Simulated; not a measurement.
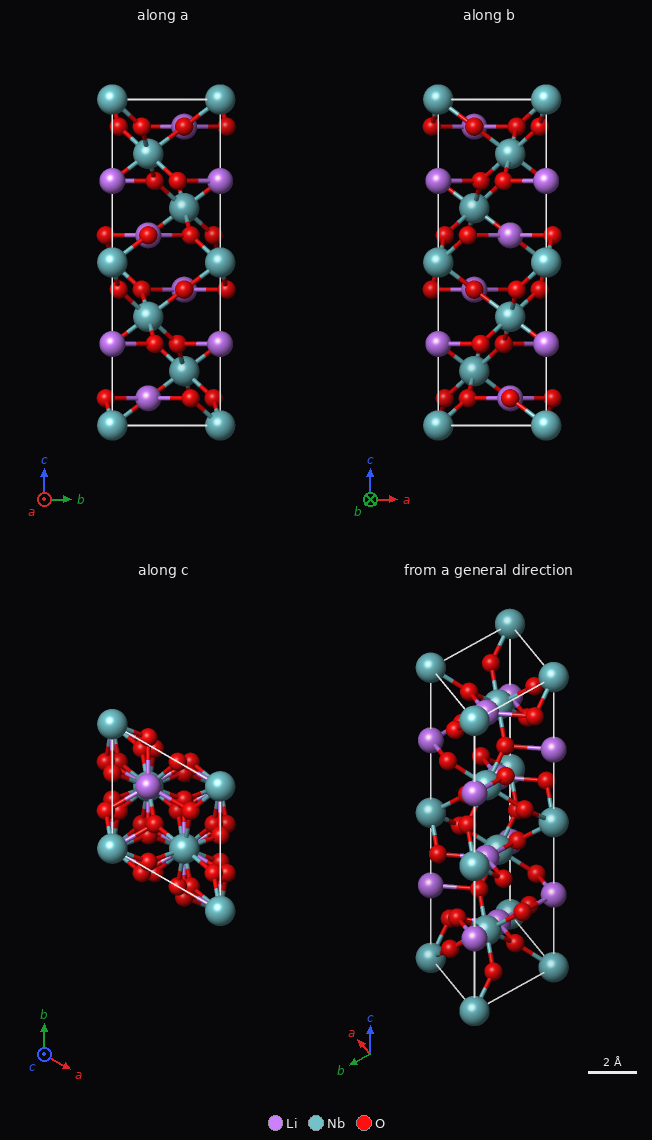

Shown here is a ball-and-stick view of the crystal, taken along the a axis, along the b axis, along the c axis and from a general direction. The frame is the conventional unit cell; atoms at its boundary are shown with their periodic copies.

Unit-cell dimensions: a = 5.290 Å, b = 5.290 Å, c = 13.849 Å, α = 90.00°, β = 90.00°, γ = 120.00°.

The composition is LiNbO3.

Name the lattice type.

Answer. Rhombohedral (trigonal R) lattice; the crystal system is trigonal.

What is O bonded to?

Answer. Two Nb and one Li (about 2.0 Å to Nb, 2.1 Å to Li).

What is the coordination of Li?

Answer. Each Li has three O in a trigonal planar arrangement at about 2.1 Å.

Describe the connectivity.

Answer. The bonds build a three-dimensional framework.

The starting point was a measured structure from the Crystallography Open Database. Earlier steps of the study, as a rule a relaxation of our own, may have changed the cell and positions, so they can lie some per cent off the listed ones. The program was used for an electronic-structure calculation on it.

At this level of theory the run's own cell isn't at rest (stretched, at -11 GPa), so its distances can differ from those at equilibrium, the more so the softer the solid.

Timing: a run of the LDA single point behind this (10 atoms in its input) took 2.2 s (wall time) on 2 threads of Intel Xeon 6975P-C (Granite Rapids), with a peak memory of 0.47 GiB. Launch command: `dft run input.yaml --threads 2 --pin off --max-ram 5120MiB --backend cpu --events-out ev --progress --plain --runs-dir out`. The host was shared, so the time is rough. The program was a development build.
